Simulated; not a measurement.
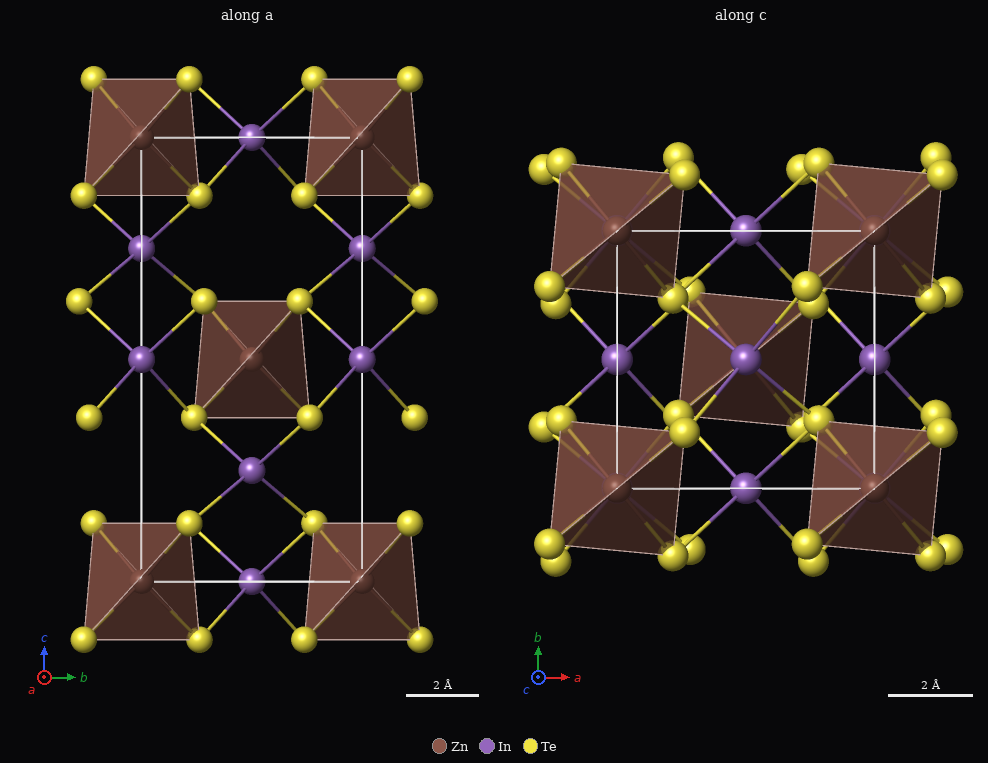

Drawn in the polyhedral manner and seen along the a axis and along the c axis. The wireframe shows the conventional unit cell. A few atoms beyond the faces are included.

ZnIn2Te4, space group I-4 (No. 82), a = 6.20 Å, b = 6.20 Å, c = 12.49 Å, α = 90.00°, β = 90.00°, γ = 90.00°.

Results below were computed with an electronic-structure code, DFT, PBE with spin-orbit coupling, plane waves, PAW; the settings were plane waves to 420 eV, k-points about 0.24 Å⁻¹ apart, Fermi-Dirac smearing of 0.02 eV, no moments seeded, so the run stays non-magnetic, spinor wavefunctions.

> Does it come out as a metal, or with a gap?

A semiconductor at this level, with a gap of 0.67 eV, direct.

> What is the pressure at this volume?

The computed pressure is 1.3 GPa (compressed: it would expand).

The structure comes from a structure as deposited in the Crystallography Open Database. Earlier steps of the study, as a rule a relaxation of our own, may have changed the cell and positions, so they can lie some per cent off the listed ones. A calculation with the program used it as input.

Cost: the run behind this (7 atoms in its input) took 9.7 s of wall time on one NVIDIA H100 GPU, with 2 threads of AMD EPYC 7R13 (Zen 3). The host was shared, so the time is rough. The program was a development build.
